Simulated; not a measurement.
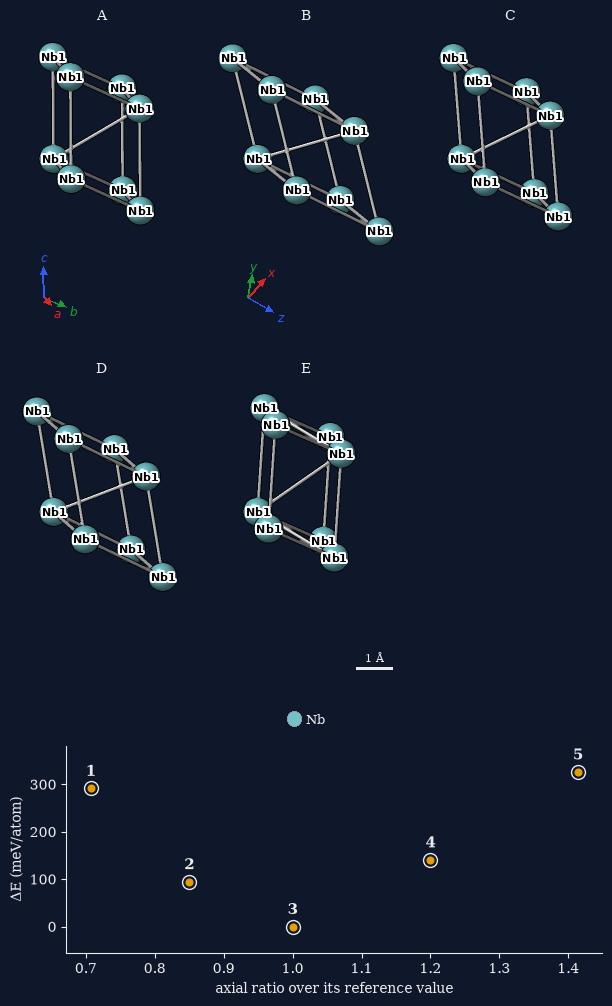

Crystalline Nb (Im-3m): the ratio of the cell's length along z to its lengths across, counted as 1 for the reference, is changed at fixed volume (a tetragonal or Bain path), with the atoms kept at their fractional coordinates. x, y and z are the Cartesian axes of the input. The frames are shuffled; the numbered points of the plot belong to them. The picture is a ball-and-stick view of the cell of the calculation, seen slightly off an axis.

The calculation used DFT PBEsol, scalar-relativistic, plane waves, PAW. (plane-wave cutoff 420 eV; k-point mesh 22 × 22 × 22; occupations gaussian; smearing width 0.15 eV; no spin polarisation). Energies (free energies at the smearing named) are counted from the cell as listed in its source, which wasn't relaxed.

Q: Match the frames to the points.

A: Point 1 is frame E (the relative ratio 0.707, 291 meV/atom); 2 is frame A (the relative ratio 0.85, 95 meV/atom); 3 is frame C (the relative ratio 1.00, 0 meV/atom); 4 is frame D (the relative ratio 1.20, 141 meV/atom); 5 is frame B (the relative ratio 1.414, 326 meV/atom). The lowest computed point lies at the relative ratio 1.00 (0 meV/atom). At the ends of the scan the energy is 291 meV/atom (0.707) and 326 meV/atom (1.414). The unrelaxed reference is under a pressure of −8.4 GPa. The distortion takes the space group from Im-3m to I4/mmm, except for Fm-3m at 1.414. At the relative ratio 1.414 the cell of the drawing goes a 2.882 → 2.965 Å, b 2.882 → 2.965 Å, c 2.882 → 2.965 Å, α 109.5° → 120.0°, β 109.5° → 120.0°, γ 109.5° → 90.0°.

Run times: 5 of the runs behind this (PBEsol single point) took 5.1 to 15 s of wall time each (median 11 s), on one thread of Arm Neoverse V1. Launch command: `dft run input.yaml --threads 1 --pin off --max-ram 2560MiB --backend cpu --events-out ev --progress --plain --runs-dir out`. The hosts were shared, and the program was a development build.
